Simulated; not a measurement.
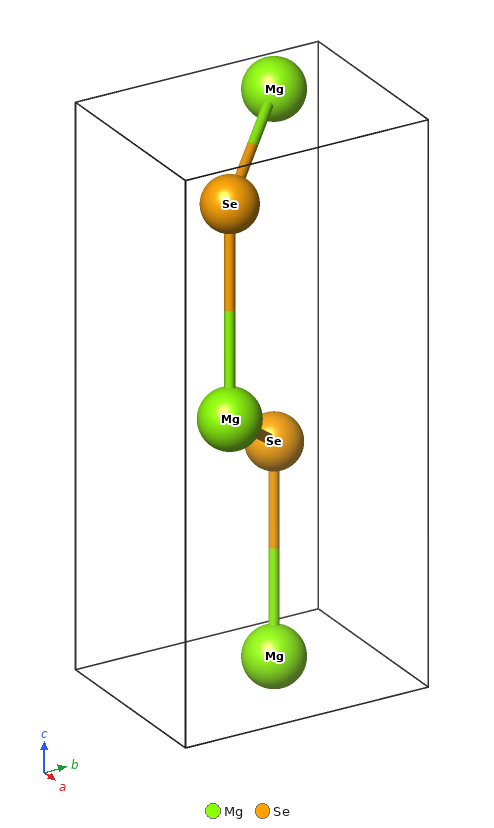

Ball-and-stick representation of a periodic structure, projected slightly off an axis. The parallelepiped is the conventional unit cell.

What composition does the cell have?

MgSe. The cell holds 2 Mg, 2 Se, counting shared atoms by their share.

What are the crystal system and the lattice centring?

Primitive hexagonal.

Name the structure type.

Wurtzite.

What is the topology of the bonding, in broad terms?

The bonds build a three-dimensional framework.

It goes back to a structure listed in the Materials Project. Earlier steps of the study may have refined or changed the cell and positions. The program was used for an electronic-structure calculation on it.

The r2SCAN single point behind this (4 atoms in its input) took 13 s on 4 threads of AMD EPYC 7R43 (Zen 3), with a peak memory of 0.68 GiB. The host was shared, and the program was a development build.
